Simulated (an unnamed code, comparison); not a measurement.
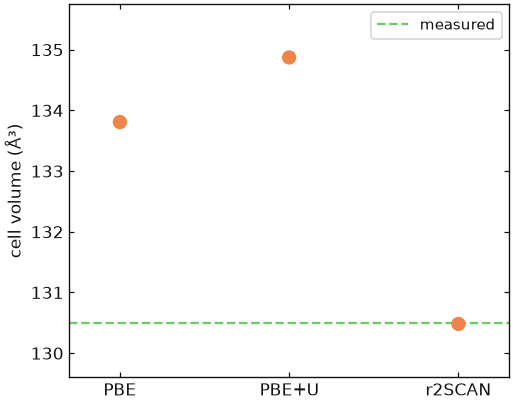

The picture above shows the volume of the conventional cell by several levels of theory beside the measured value for FeNbO₄, space group P2/c (No. 13).

Method: density functional and related methods for the ideal system with static nuclei, beside a published experiment (unnamed code).

```csv
setting,value
measurement temperature,300 K
```

The measurement: XRD Rietveld refinement; solid-state reaction, 1050 C, minor oxide impurities.

Settings: PBE: 420 eV, k mesh 4×4×4, own relaxed cell; PBE+U: 420 eV, k mesh 4×4×4, own relaxed cell; r2SCAN: 500 eV, k mesh 4×4×4, own relaxed cell.

Levels marked +U use U_eff: Fe 4 eV.

Question: What is the measured value?

Answer: The measured value is 130.5 Å³.

Question: Which level comes nearest, and how far is each from the measurement?

Answer: Nearest: r2SCAN. From nearest to farthest: r2SCAN 130.5 (under 0.05 % off); PBE 133.8 (+2.5 %); PBE+U 134.9 (+3.3 %) (values in Å³).

Caveats: about the measurement: sample contains Nb2O5, NbO2 and Fe2O3 impurities; modest refinement quality (chi2 about 7); about the measurement and the calculation: same conventional cell with two formula units.

Notes kept with the whole set of runs made for this paper; some concern runs or levels that aren't shown here:
- the PBE+U run may lie on a higher electronic state than the lowest, so its differences and fits are less sure
- the PBE run may lie on a higher electronic state than the lowest, so its differences and fits are less sure
- the r2SCAN run may lie on a higher electronic state than the lowest, so its differences and fits are less sure
- Runs in an order other than the parallel one start from the cell relaxed with parallel moments.
- Several PBE runs start on purpose from the saved state of the run before and warn of a different spin seed; their moments stay within 0.005 μB of the ground state's.
- Several PBE+U runs start on purpose from the saved state of the run before and warn of a different spin seed; their moments stay within 0.005 μB of the ground state's.
- Several r2SCAN runs start on purpose from the saved state of the run before and warn of a different spin seed; their moments stay within 0.005 μB of the ground state's.
- Under +U the open shells can settle in a state that is not the lowest; the run searched for lower states on a coarse mesh only.

The computed values:

| source | cell volume (Å³) |
| --- | --- |
| PBE | 133.8 |
| PBE+U | 134.9 |
| r2SCAN | 130.5 |
| measured | 130.5 |

Wall time of the runs with 12 atoms in the input, where recorded: PBE+U cell relaxation, 92 s on 8 threads of Intel Xeon at 2.5 GHz (Skylake/Cascade Lake); PBE cell relaxation, 1.7 min on 4 threads of Intel Xeon at 2.5 GHz (Skylake/Cascade Lake); r2SCAN cell relaxation, 3.1 min on 8 threads of Arm Neoverse N1. Launch command of the longest: `dft run input.yaml --threads 8 --pin off --max-ram 22528MiB --backend cpu --events-out ev --progress --plain --runs-dir out`. Each time covers all that its run computed. The hosts were shared with other jobs. The unnamed code was a development build.
